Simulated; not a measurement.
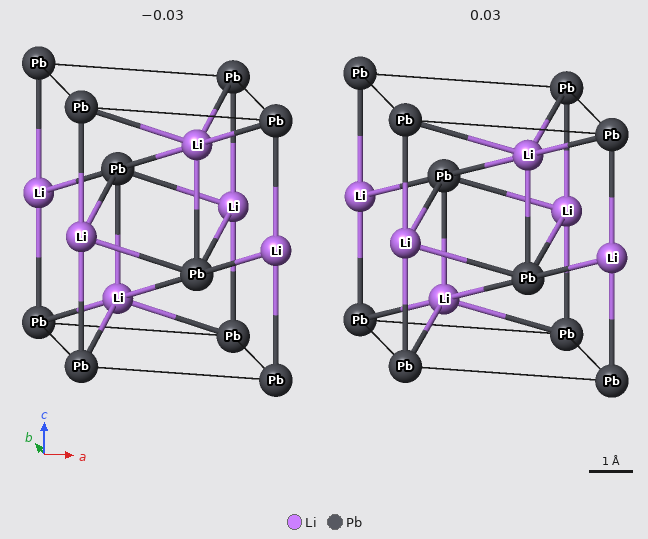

Solid LiPb (set up in R-3m), under biaxial strain in the a–b plane (c relaxed, atoms fixed by symmetry), with energies (extrapolated to zero smearing) counted from the relaxed crystal, which is the row at zero. The picture shows the first and the last member. The picture is a ball-and-stick view of the cell of the calculation, seen slightly off an axis.

Computed with an electronic-structure code: DFT PBEsol, scalar-relativistic, plane waves, PAW. Settings: plane-wave cutoff 420 eV; k-point mesh 12 × 12 × 6; occupations gaussian; smearing width 0.1 eV; no spin polarisation; force threshold 0.008 eV/Å.

```
strain  energy (meV/atom)  a (Å)  c (Å)
 −0.03               7.69  4.818  6.263
 −0.02                  ?      ?      ?
 −0.01               0.60  4.917  6.145
   0.0               0.00  4.967  6.096
  0.01               1.32  5.017  6.048
  0.02               3.98  5.066  5.995
  0.03               7.93  5.116  5.952
```

Q: Estimate the missing row from the others, and compare with the calculation.

A: A parabola through three neighbouring rows (−0.03, −0.01, 0.0) gives, with Lagrange weights, (0.3333)(7.69) + (1.0000)(0.60) + (−0.3333)(0.00) = 3.16 meV/atom. The calculation gives 3.23 meV/atom (a = 4.868 Å, c = 6.199 Å). The estimate is 0.07 meV/atom too low. From the first member to the last: Li–Pb 3.132 → 2.976 Å, Li–Pb 2.971 → 3.116 Å.

The whole series:

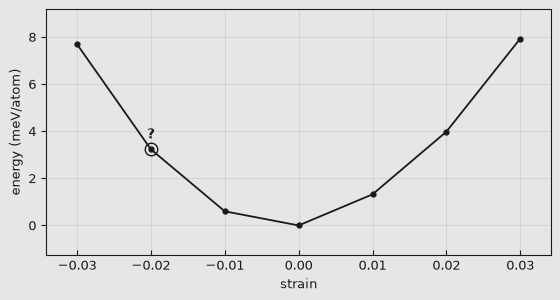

Whether another phase lies lower wasn't checked.

Wall times with 6 atoms in the input, where recorded: PBEsol single point, 29 s; PBEsol cell relaxation (6 runs), 83 s to 1.8 min each. They ran on one thread of Arm Neoverse V1. Launch command: `dft run input.yaml --threads 1 --pin off --max-ram 2560MiB --backend cpu --events-out ev --progress --plain --runs-dir out`. The times give a sense of scale, and aren't a controlled comparison. The hosts were shared, and the program was a development build.
